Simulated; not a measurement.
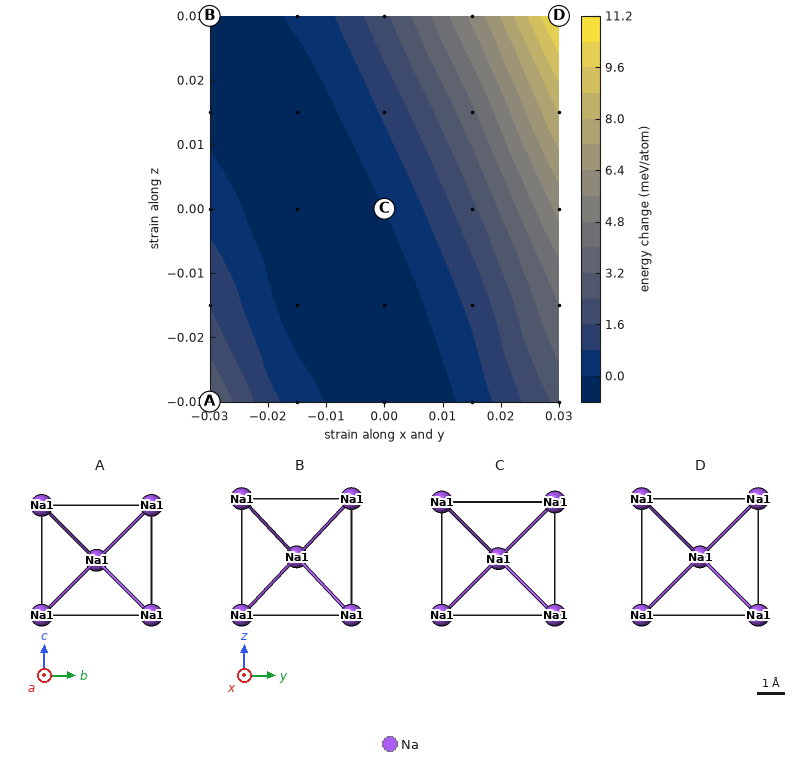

Crystalline Na (Im-3m): the cell is strained equally along x and y and separately along z, with the atoms kept at their fractional coordinates. x, y and z are the Cartesian axes of the input. The map is interpolated between the computed points (dots). The lettered frames are marked on it. The picture is a ball-and-stick view of the conventional cell (2 times the calculation's cell), seen along the a axis. Lengths and directions refer to the drawn axes.

Level of theory: DFT PBE, scalar-relativistic, plane waves, PAW. Set-up: plane-wave cutoff 420 eV; k-point mesh 16 × 16 × 16; occupations gaussian; smearing width 0.15 eV; no spin polarisation. Energies (free energies at the smearing named) are counted from the cell as listed in its source, which wasn't relaxed.

**What does the map show?**

In pairs of (strain along x and y; strain along z): the lowest computed point lies at (−0.015, 0.000) (−0.6 meV/atom), the highest at (0.030, 0.030) (10.6 meV/atom). The valley is tilted: raising the in-plane strain is made harder by raising the strain along z. Over the ranges scanned the energy rises more along the first axis, the in-plane strain. The pressure runs from −0.7 GPa at (0.030, 0.030) to 0.6 GPa at (−0.030, −0.030). The frames lie at A (−0.030, −0.030): 3.2 meV/atom, B (−0.030, 0.030): −0.4 meV/atom, C (0.000, 0.000): 0.0 meV/atom, D (0.030, 0.030): 10.6 meV/atom.

Run times: 25 of the runs behind this (PBE single point) took 1.9 to 5.2 s of wall time each (median 4 s), on one thread of virtual AMD Turin (Zen 5). Launch command: `dft run input.yaml --threads 1 --pin off --max-ram 2560MiB --backend cpu --events-out ev --progress --plain --runs-dir out`. The hosts were shared, so the times are rough. The program was a development build.
